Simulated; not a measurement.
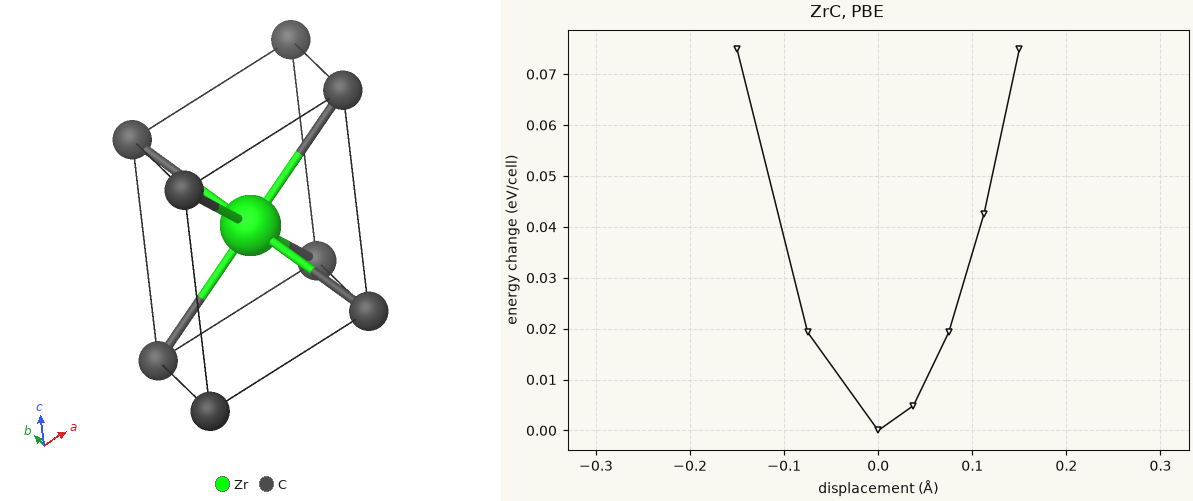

Plotted: energy change against displacement for ZrC, space group Fm-3m (No. 225). The cell is drawn beside the plot.

Structure:
```yaml
crystal:
  lattice:
    - [0.00000, 2.35021, 2.35021]
    - [2.35021, 0.00000, 2.35021]
    - [2.35021, 2.35021, 0.00000]
  atoms:
    - { symbol: Zr, position: [0.50000, 0.50000, 0.50000] }
    - { symbol: C, position: [0.00000, 0.00000, 0.00000] }
```

Method: all atoms of one element of a crystal moved along a line, all else fixed, by plane-wave density functional theory with PAW datasets, free energies less that of the undisturbed cell; scalar-relativistic. Level: PBE, no spin polarisation.

| setting | value |
| --- | --- |
| wave cutoff | 420 eV |
| k mesh | 18×18×18 |
| occupations | Gaussian |
| smearing width | 0.15 eV |
| k shift | (0, 0, 0) (mesh steps) |
| start | as given |
| moved element | Zr |
| direction | (0.7071, −0.7071, 0) (Cartesian unit vector) |

The points at displacement −0.225, −0.075, 0.15 and 0.3 follow from computed ones by symmetry.

The points at displacement −0.3000 Å, −0.2250 Å, 0.1875 Å, 0.2250 Å, 0.2625 Å and 0.3000 Å are left out of the plot. What values does the calculation give there?

| displacement (Å) | energy change (eV/cell) |
| --- | --- |
| −0.3000 | 0.3034 |
| −0.2250 | 0.1677 |
| 0.1875 | 0.1163 |
| 0.2250 | 0.1677 |
| 0.2625 | 0.2297 |
| 0.3000 | 0.3034 |

Caveats: reference crystal is not relaxed.

Timing: 9 of the runs behind this (PBE single point; inputs of 2 atoms) needed 3.9 to 26 s of wall time each (median 18 s), on one thread of Arm Neoverse V2. Launch command: `dft run input.yaml --threads 1 --pin off --max-ram 2560MiB --backend cpu --events-out ev --progress --plain --runs-dir out`. The hosts were shared, and the program was a development build.
